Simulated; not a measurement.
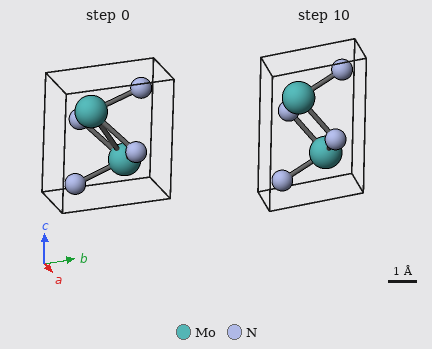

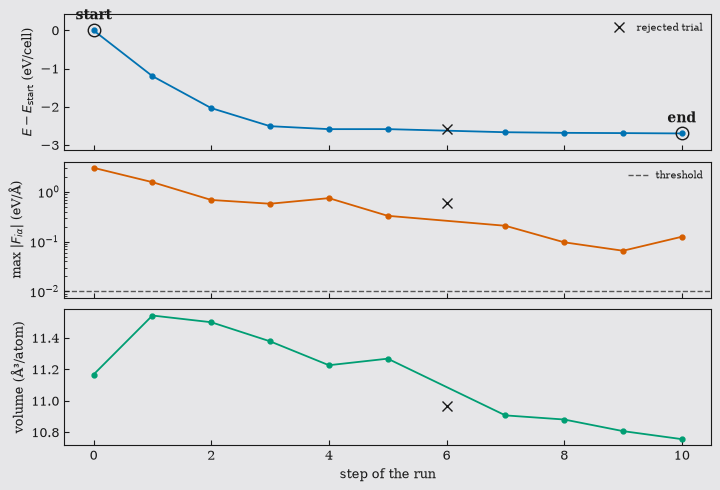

First and last geometry of a relaxation of crystalline MoN₂ (set up in P1), with the history of the run. Style: ball-and-stick. Shown: the cell of the calculation, reduced to other axes, slightly off an axis. Lengths and directions refer to the drawn axes.

Case: cell sheared at random, sigma 0.1, atoms nudged by 0.01 Å; relaxed back.

The calculation used an electronic-structure code, DFT PBEsol, scalar-relativistic, plane waves, PAW. (plane-wave cutoff 420 eV; k-point mesh 10 × 10 × 10; occupations gaussian; smearing width 0.15 eV; no spin polarisation; cell and atoms relaxed; force threshold 0.01 eV/Å; at most 80 steps)

Q: What do the curves and the structures tell?

A: The run was cut off at its time limit before the relaxation converged, so the last structure is only a point on the way. Over 9 accepted moves (10 points after the start) the energy falls by 2.694 eV per cell of the calculation. Largest force component: 3 eV/Å at the start, 0.13 eV/Å at the end. The pressure goes from 14.91 to −0.56 GPa. The line search rejected the trial step at point 6 of the run, counted from 0. The largest move relative to the cell is that of an N atom, 0.54 Å roughly along −a. By element the largest moves are N 0.54 Å, Mo 0.14 Å. Cell: a 3.621 → 3.499 Å (−3.4 %), b 4.030 → 3.558 Å (−11.7 %), c 4.722 → 5.324 Å (+12.7 %), α 81.8° → 80.6°, β 81.8° → 81.2°, γ 82.0° → 91.3°. Volume −3.7 %. Among the contacts that change: Mo–Mo 2.804 → 3.140 Å, Mo–N 1.787 → 2.058 Å, Mo–N 1.821 → 2.058 Å, Mo–Mo 2.975 → 3.174 Å. Bond angles that change, for instance: N–Mo–N 80.1° → 99.9°, N–Mo–N 101.6° → 83.0°, N–Mo–N 123.7° → 141.8°. Within 0.06 Å the space group is P-1 at the start and P-1 at the end; at a tighter tolerance it can be lower. The run took 11 min on 2 threads of Intel(R) Xeon(R) Platinum 8488C (Sapphire Rapids), on a shared host, peak memory 1.1 GiB.

```json
{"step": "0", "E − E(0), meV/atom": "0.00", "largest force component, eV/Å": "3.0427", "pressure, GPa": "14.91", "volume, Å³/atom": "11.168", "note": ""}
{"step": "1", "E − E(0), meV/atom": "-199.25", "largest force component, eV/Å": "1.5674", "pressure, GPa": "3.37", "volume, Å³/atom": "11.543", "note": ""}
{"step": "2", "E − E(0), meV/atom": "-338.60", "largest force component, eV/Å": "0.6881", "pressure, GPa": "1.47", "volume, Å³/atom": "11.500", "note": ""}
{"step": "3", "E − E(0), meV/atom": "-417.41", "largest force component, eV/Å": "0.5779", "pressure, GPa": "2.16", "volume, Å³/atom": "11.379", "note": ""}
{"step": "4", "E − E(0), meV/atom": "-430.30", "largest force component, eV/Å": "0.7486", "pressure, GPa": "0.99", "volume, Å³/atom": "11.227", "note": ""}
{"step": "5", "E − E(0), meV/atom": "-430.23", "largest force component, eV/Å": "0.3305", "pressure, GPa": "-3.80", "volume, Å³/atom": "11.268", "note": ""}
{"step": "6", "E − E(0), meV/atom": "-429.38", "largest force component, eV/Å": "0.5970", "pressure, GPa": "-1.39", "volume, Å³/atom": "10.965", "note": "rejected"}
{"step": "7", "E − E(0), meV/atom": "-443.73", "largest force component, eV/Å": "0.2085", "pressure, GPa": "0.65", "volume, Å³/atom": "10.908", "note": ""}
{"step": "8", "E − E(0), meV/atom": "-446.44", "largest force component, eV/Å": "0.0971", "pressure, GPa": "-1.62", "volume, Å³/atom": "10.882", "note": ""}
{"step": "9", "E − E(0), meV/atom": "-447.55", "largest force component, eV/Å": "0.0657", "pressure, GPa": "0.77", "volume, Å³/atom": "10.808", "note": ""}
{"step": "10", "E − E(0), meV/atom": "-449.03", "largest force component, eV/Å": "0.1255", "pressure, GPa": "-0.56", "volume, Å³/atom": "10.757", "note": ""}
```
